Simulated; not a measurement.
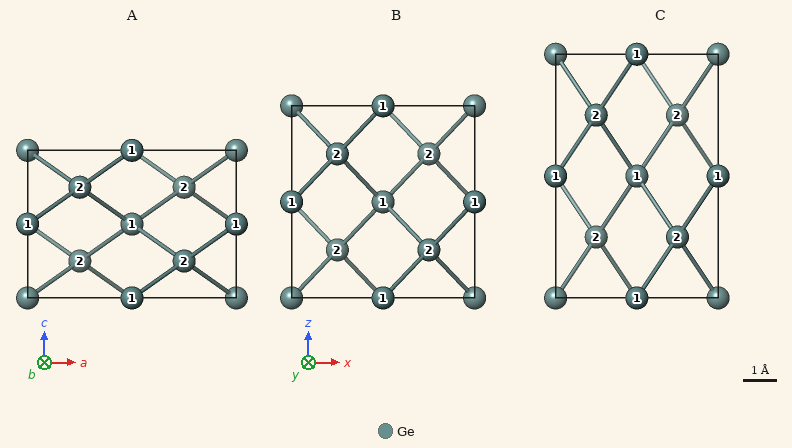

Frames of a one-coordinate scan of solid Ge (Fd-3m). x, y and z are the Cartesian axes of the input. The picture is a ball-and-stick view of the conventional cell (4 times the calculation's cell), seen along the b axis. Lengths and directions refer to the drawn axes.

All numbers below come from an electronic-structure code, DFT PBEsol, scalar-relativistic, plane waves, PAW. Set-up: plane-wave cutoff 420 eV; k-point mesh 20 × 20 × 20; occupations gaussian; smearing width 0.15 eV; no spin polarisation. Energies (free energies at the smearing named) are counted from the relaxed crystal.

Q: What is being scanned?

A: The ratio of the cell's length along z to its lengths across, counted as 1 for the reference, is changed at fixed volume (a tetragonal or Bain path), with the atoms kept at their fractional coordinates. In the frames the relative ratio is 0.707 (A), 1.05 (B), 1.50 (C). Their energies are 203 meV/atom, 8 meV/atom, 444 meV/atom.

Time and hardware: 13 of the runs behind this (PBEsol single point; inputs of 2 atoms) took 11 to 33 s of wall time each (median 26 s), on one thread of Arm Neoverse V2. The hosts were shared, and the program was a development build.
